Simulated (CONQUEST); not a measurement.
## Energy of GaAgSe$_{2}$ along an even scaling of the cell

System: GaAgSe$_{2}$ (I-42d, 16 atoms in the cell).
Method: Kohn-Sham DFT of a periodic cell, LDA, PseudoDojo NC LDA, no spin polarisation (CONQUEST 1.3).

The 7 runs differ only in the geometry, by an even scaling of the cell at fixed fractional positions. The structure derives from an entry of the Crystallography Open Database.

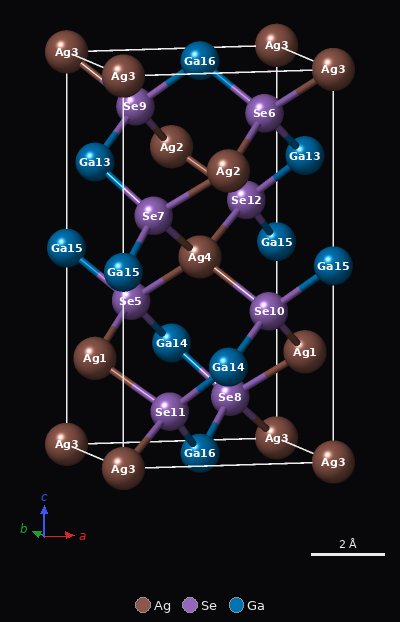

Figure 1. The structure of run 4 (ball-and-stick view of the cell of the calculation, seen slightly off an axis; atoms are numbered from 1 in the order of the input).

### Input of run 4
```
IO.Title GaAgSe2
IO.Coordinates coords.dat
IO.FractionalAtomicCoords T
IO.Iprint 2
IO.Iprint_init 1
General.NumberOfSpecies 3
General.PseudopotentialType hamann
AtomMove.TypeOfRun static
AtomMove.FullStress T
Grid.PointsAlongX 60
Grid.PointsAlongY 60
Grid.PointsAlongZ 108
DM.SolutionMethod diagon
Diag.MPMesh T
Diag.GammaCentred T
Diag.MPMeshX 4
Diag.MPMeshY 4
Diag.MPMeshZ 2
Diag.kT 0.00183747
minE.SCTolerance 1e-6
SC.MaxIters 100
IO.AtomChargeOutput T
%block ChemicalSpeciesLabel
1 107.870 Ag
2 78.960 Se
3 69.720 Ga
%endblock
```

Command:
```bash
OMP_NUM_THREADS=1 Conquest
```

Lattice vectors (Å) and fractional positions of run 4:
```
   5.992100    0.000000    0.000000
   0.000000    5.992100    0.000000
   0.000000    0.000000   10.883000
Ag  0.000000  0.500000  0.250000
Ag  0.500000  0.000000  0.750000
Ag  0.000000  0.000000  0.000000
Ag  0.500000  0.500000  0.500000
Se  0.250000  0.788300  0.375000
Se  0.750000  0.288300  0.875000
Se  0.211700  0.250000  0.625000
Se  0.711700  0.750000  0.125000
Se  0.250000  0.711700  0.875000
Se  0.750000  0.211700  0.375000
Se  0.288300  0.250000  0.125000
Se  0.788300  0.750000  0.625000
Ga  0.000000  0.500000  0.750000
Ga  0.500000  0.000000  0.250000
Ga  0.000000  0.000000  0.500000
Ga  0.500000  0.500000  0.000000
```

Run 6 has the same physical settings and fractional positions; its lattice vectors (Å) are:
```
   6.070952    0.000000    0.000000
   0.000000    6.070952    0.000000
   0.000000    0.000000   11.026214
```

### Results, with one run withheld

```tsv
run	volume per atom (Å³)	free energy per atom, from the lowest run given (meV)	pressure (GPa)	gap on the mesh (eV)
1	22.957	11.41	3.50	0.64
2	23.445	3.34	1.78	0.55
3	23.934	0.00	0.45	0.47
4	24.422	0.67	−0.93	0.40
5	24.911	5.28	−2.06	0.32
6	25.399	?	?	?
7	25.888	23.55	−4.01	0.20
```

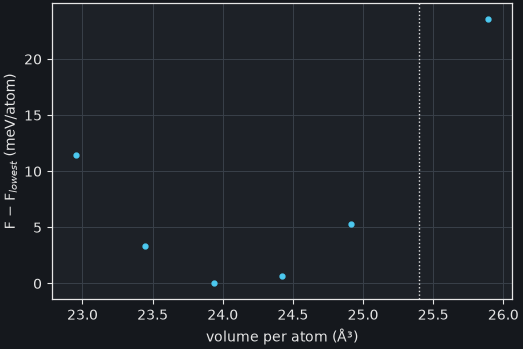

Figure 2. Free energy per atom of the runs given; the dotted line marks run 6.

Estimate the energy of run 6 from the others.

A cubic polynomial in V^(−2/3) (the Birch–Murnaghan form), fitted to the 6 runs given, misses them by at most 0.08 meV per atom. With x = V^(−2/3) − 0.11943 Å⁻², it reads F = −0.026824 − 757.63 x + 7.5707e+05 x² + 3.4873e+06 x³ (meV per atom). At run 6 it gives 12.95 meV per atom, and the run itself gives 12.96. The slope of the fit gives a pressure −dF/dV of −3.02 GPa there, and the run prints −3.00 GPa. The fit has its minimum at 24.078 Å³ per atom, where V d²F/dV² gives 64.8 GPa. Cell shape and fractional positions are held, so this is the stiffness under even scaling; the relaxed bulk modulus wasn't computed. The gap on the mesh goes, without turning, from 0.64 eV in run 1 to 0.20 eV in run 7; run 6 has 0.26 eV. These are gaps of this functional on this mesh, which can miss the band edges; they aren't the measured gap.

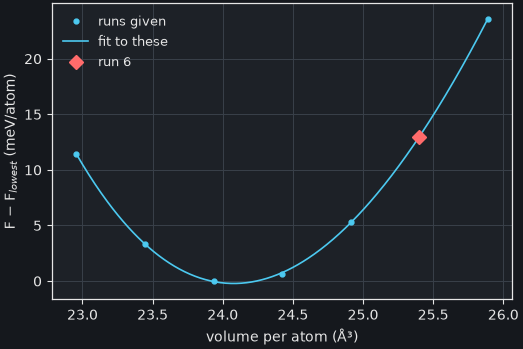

Figure 3. The fit and the withheld run.

### Some lines of the output (run 6)
```
[...]
          DFT Total Energy                 :     -1894.870851902299819 Ha
          Free Energy (E-TS)               :     -1894.880051903939147 Ha
          DFT Total Energy                 :     -1894.877957744860169 Ha
          Free Energy (E-TS)               :     -1894.879161965900494 Ha
          DFT Total Energy                 :     -1894.878478756460026 Ha
          Free Energy (E-TS)               :     -1894.878960972942423 Ha
          DFT Total Energy                 :     -1894.878859119121216 Ha
          Free Energy (E-TS)               :     -1894.878952407598717 Ha
          DFT Total Energy                 :     -1894.878872650368066 Ha
          Free Energy (E-TS)               :     -1894.878952712560476 Ha
          DFT Total Energy                 :     -1894.878873433505078 Ha
      | Free Energy as E-TS      =     -1894.878952712560476 Ha
      |* DFT total energy        =     -1894.878873433505078 Ha
    force: Average pressure:     -2.99765578 GPa
```

Notes: With a small basis of atomic orbitals these values can differ much from converged plane-wave results.

Timing: 7 timed runs behind this (LDA equation of state) took 2.2 to 2.5 min of wall time each (median 2.4 min), on one thread of Intel Xeon 6975P-C (Granite Rapids). The hosts were shared, so the times are rough.
